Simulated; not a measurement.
The coordinates of a crystal:

```
CELL_PARAMETERS angstrom
3.29789 0.00000 0.00000
0.00000 3.29789 0.00000
0.00000 0.00000 5.70430
ATOMIC_POSITIONS crystal
Si 0.00000 0.00000 0.00000
Zr 0.50000 0.50000 0.50000
O 0.00000 0.50000 0.32147
O 0.00000 0.50000 0.87789
O 0.50000 0.00000 0.67853
O 0.50000 0.00000 0.12211
```

Question: What would you see if this were drawn?

Answer: Formula: ZrSiO4. The symmetry is that of P-4m2 (No. 115), on a primitive tetragonal lattice. Counting shared atoms by their share gives 1 Zr, 1 Si, 4 O, or 6 atoms. The Si atoms are each bonded to four O at 1.79 Å. The coordination shell of Zr holds eight O at 1.94 to 2.71 Å. O takes two kinds of site: 2g with two Zr in a bent arrangement at 1.94 Å; 2g with two Si and two Zr (1.79 Å to Si, 2.71 Å to Zr). Not all metal-metal contacts are counted. The bonds build a three-dimensional framework.

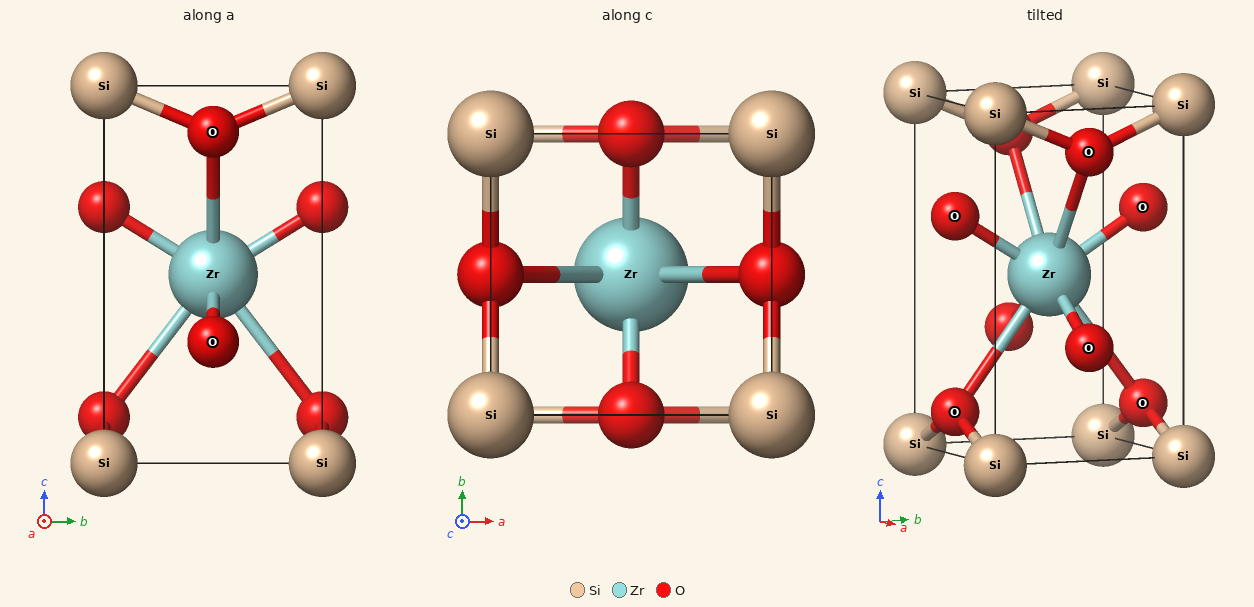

An orthographic ball-and-stick view of the structure, along the a axis, along the c axis and slightly off an axis. The conventional unit cell is outlined; an atom on or near a face, edge or corner is repeated at each equivalent position. Colours: zirconium light teal, silicon light orange, oxygen red.

The cell started as a structure listed in the Materials Project, with elements exchanged, so it need not be a known form of the compound. A relaxation with the program, DFT r2SCAN, scalar-relativistic, plane waves, PAW gave the geometry drawn.

The r2SCAN cell relaxation behind this (12 atoms in its input) took 4.4 min (wall time) on 2 threads of Arm Neoverse V2, with a peak memory of 0.71 GiB. The command was `dft run input.yaml --threads 2 --pin off --max-ram 5120MiB --backend cpu --events-out ev --progress --plain --runs-dir out`. The host was shared, and the program was a development build.
